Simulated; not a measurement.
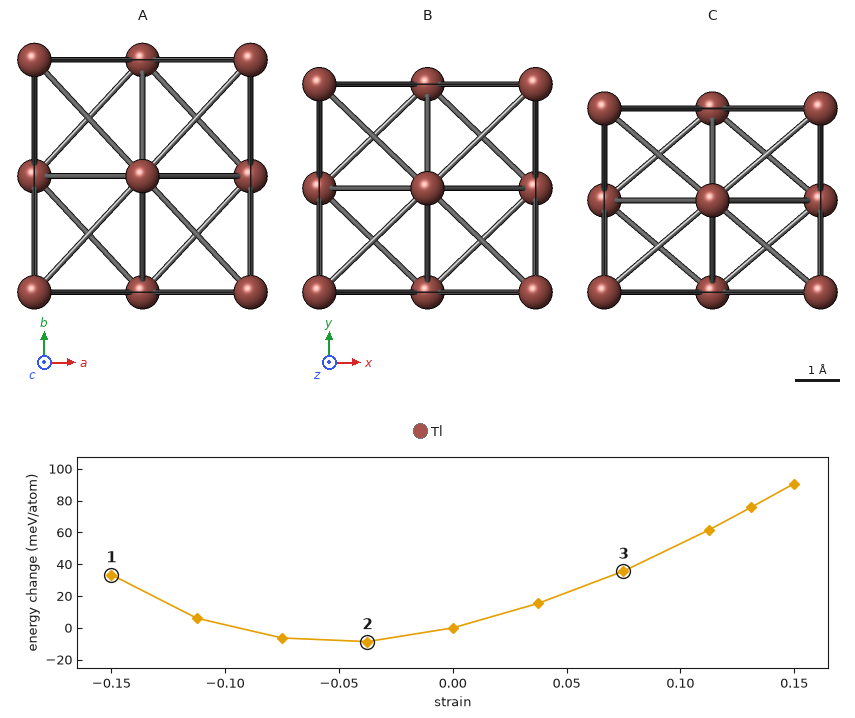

A scan of crystalline Tl (Fm-3m): the cell is strained along y alone, with the atoms kept at their fractional coordinates. x, y and z are the Cartesian axes of the input. The frames are shuffled; the numbered points of the plot belong to them. A ball-and-stick model of the conventional cell (4 times the calculation's cell), seen along the c axis. Lengths and directions refer to the drawn axes.

Theory: DFT PBEsol, scalar-relativistic, plane waves, PAW. (plane-wave cutoff 420 eV; k-point mesh 16 × 16 × 16; occupations gaussian; smearing width 0.15 eV; no spin polarisation). Energies (free energies at the smearing named) are counted from the cell as listed in its source, which wasn't relaxed.

Question: Which frame belongs to which numbered point?

Answer: Point 1 is frame C (the strain −0.15, 33.4 meV/atom); 2 is frame B (the strain −0.0375, −8.6 meV/atom); 3 is frame A (the strain 0.075, 35.7 meV/atom). The lowest computed point lies at the strain −0.0375 (−8.6 meV/atom). The end points stand at 33.4 meV/atom (−0.15) and 90.7 meV/atom (0.15). The unrelaxed reference is under a pressure of −1.9 GPa, which tilts the curve. The distortion takes the space group from Fm-3m to I4/mmm. At the strain −0.15 the cell of the drawing goes b 4.933 → 4.193 Å.

Timing: 10 of the runs behind this (PBEsol single point) took 3.2 to 9.5 s of wall time each (median 7.5 s), on one thread (processor not recorded). The program was a development build.
